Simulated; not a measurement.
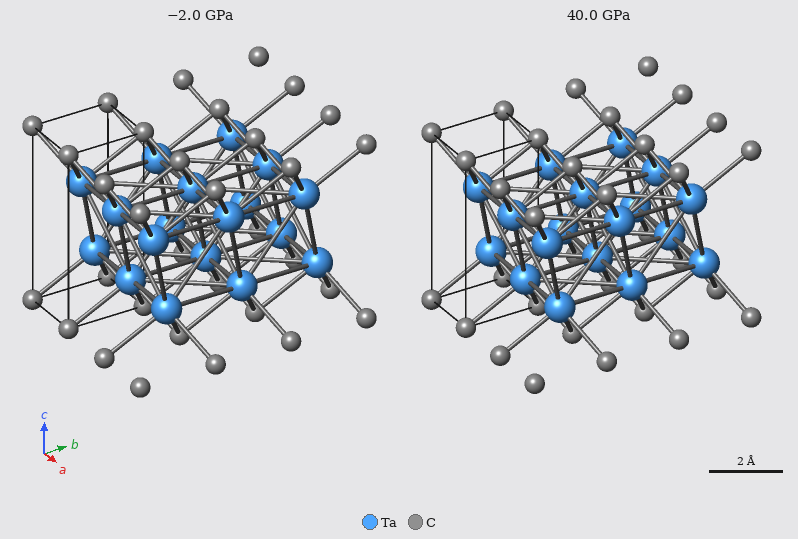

Solid Ta$_{2}$C (set up in P-3m1), relaxed (cell and atoms) at several target pressures. The picture shows the first and the last member. A ball-and-stick model of the cell of the calculation, repeated 3 × 3 × 1 with one cell outlined, seen slightly off an axis.

Computed with an electronic-structure code: DFT PBE, scalar-relativistic, plane waves, PAW. Settings: plane-wave cutoff 420 eV; k-point mesh 15 × 15 × 8; occupations gaussian; smearing width 0.1 eV; no spin polarisation; cell and atoms relaxed; force threshold 0.008 eV/Å.

```
pressure (GPa)  volume (Å³/atom)  a (Å)  c (Å)
          −2.0            14.070  3.130  4.975
           0.0            13.957  3.122  4.962
           2.0                 ?      ?      ?
           5.0            13.701  3.102  4.932
          10.0            13.466  3.084  4.905
          20.0            13.052  3.051  4.857
          40.0            12.377  2.996  4.777
```

**One row is withheld. What does the calculation give there?**

Murnaghan's form V = V₀(1 + B′P/B₀)^(−1/B′), with V₀ = 13.957 Å³ from the row at zero pressure, fits the other rows with B₀ = 260 GPa and B′ = 3.96 (largest miss 0.004 Å³). At 2.0 GPa it gives 13.957 × (1 + 3.96 × 2.0/260)^(−1/3.96) = 13.852 Å³ per atom. The calculation gives 13.852 Å³/atom (a = 3.114 Å, c = 4.950 Å). The estimate is right to the digits shown. From the first member to the last: Ta–Ta 3.055 → 2.886 Å, Ta–Ta 3.130 → 2.996 Å, Ta–Ta 3.094 → 3.013 Å.

The whole series:

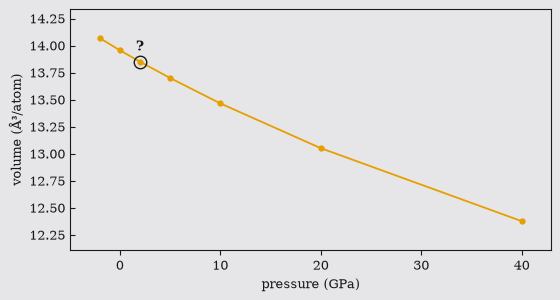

Timing: 7 of the runs behind this (inputs of 3 atoms) took 32 to 67 s of wall time each (median 36 s), on one thread of Intel Xeon Platinum 8488C (Sapphire Rapids), where recorded. Of these: PBE cell relaxation, 67 s. Launch command of the longest: `dft run input.yaml --threads 1 --pin off --max-ram 3072MiB --backend cpu --events-out ev --progress --plain --runs-dir out`. Some hosts were shared, and the program was a development build.
